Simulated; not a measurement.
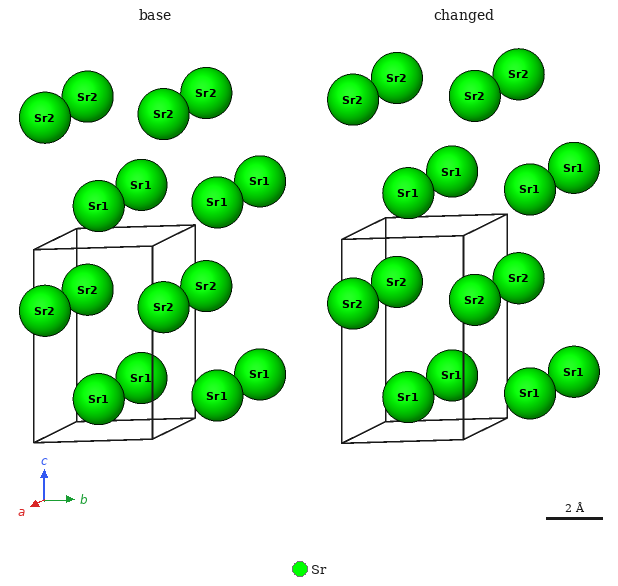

Left: a symmetric starting cell of Sr. Right: the same structure after one change, at the same scale. The picture is a spheres-only view of the cell of the calculation, repeated 2 × 2 × 2 with one cell outlined, seen slightly off an axis.

Level of theory: DFT PBE, scalar-relativistic, plane waves, PAW. Set-up: plane-wave cutoff 420 eV; k-point mesh 12 × 12 × 6; occupations gaussian; smearing width 0.1 eV; no spin polarisation.

> What was changed?

The cell is strained by +5.6 % along c and +2.6 % across it (volume +11.2 %), the atoms keeping their fractional coordinates. No relaxation follows. The starting cell wasn't computed here and needn't be at equilibrium, so the pressure needn't be due to the change alone.

> And its effect?

The pressure is −1.2 GPa (not all of it need come from the change, since the unchanged cell can be under pressure at this level too). The principal stresses (compression positive) are −1.5 GPa along c and −1.1 GPa across it. All forces vanish by symmetry. Some distances before and after: Sr–Sr 4.312 → 4.422 to 4.514 Å. The space group stays P6_3/mmc (No. 194).

Timing: the PBE single point behind this (2 atoms in its input) took 7.2 s of wall time on one thread (processor not recorded). The command was `dft run input.yaml --threads 1 --pin off --max-ram 1331MiB --backend cpu --events-out ev --progress --plain --runs-dir out`. The program was a development build.
